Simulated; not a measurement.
The input:

```yaml
crystal:
  lattice:
    - [1.50659145, 0.8698309792, 5.3990454898]
    - [-1.50659145, 0.8698309792, 5.3990454898]
    - [0.0, -1.7396619584, 5.3990454898]
  atoms:
    - { symbol: Ti, position: [0.5, 0.5, 0.5] }
    - { symbol: Na, position: [0.0, 0.0, 0.0] }
    - { symbol: O, position: [0.23619639, 0.23619639, 0.23619639] }
    - { symbol: O, position: [0.76380361, 0.76380361, 0.76380361] }
hamiltonian:
  xc: pbesol
  pseudopotentials: { kind: paw }
  hubbard: { sites: [{ species: Ti, l: d, u_eff: 6.0 }] }
kpoints:
  mp_grid: { grid: [10, 10, 10] }
scf:
  occupations: { method: fermi_dirac, width: 0.05 }
  n_extra_bands: 10
output:
  forces: true
  stress: true
  eigenvalues: true
  dos: { projected: true, de: 0.05, nscf_kmesh: { grid: [15, 15, 15] } }
```

System: NaTiO$_{2}$, space group R-3m (No. 166), 4 atoms in the primitive cell.

Method: PBEsol, Ti d U = 6 eV, built-in PAW, no spin polarisation, no spin-orbit coupling, 10×10×10 k mesh in the self-consistent step, 420 eV cutoff, Fermi-Dirac smearing of 0.05 eV.

What does the calculation give for the electronic structure?

It is a metal. The density of states is about 3.1 per eV and cell at the Fermi level (mean within 0.1 eV) and changes fast nearby: within 0.3 eV it runs from 1.8 to 4 per eV and cell. By projected weight, the states within 0.3 eV of the Fermi level are Ti d (87 %). Over the range shown, the centre of the Ti d weight lies 0.6 eV above the Fermi level, and about 21 % of the shell is filled.

The density of states comes from the program's own step for it, whose mesh and broadening can differ from those of the self-consistent step. An odd number of electrons without spin polarisation forces a metal; a magnetic or distorted state may lie lower. The PAW data sets were made with another functional. The cell comes from a database of computed structures, and whether it is the stable form of this composition wasn't checked.

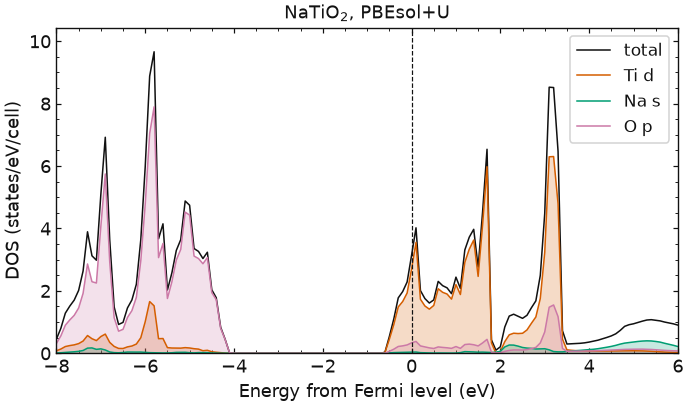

Density of states. Energies are counted from the Fermi level. The partial curves are projected on Löwdin-orthogonalised atomic shells.

Time and hardware: the run behind this (4 atoms in its input) needed 12 s of wall time on 2 threads of Arm Neoverse V2, with a peak memory of 0.56 GiB. The command was `dft run input.yaml --threads 2 --pin off --max-ram 5632MiB --backend cpu --events-out ev --progress --plain --runs-dir out`. The host was shared with other jobs. The program was a development build.
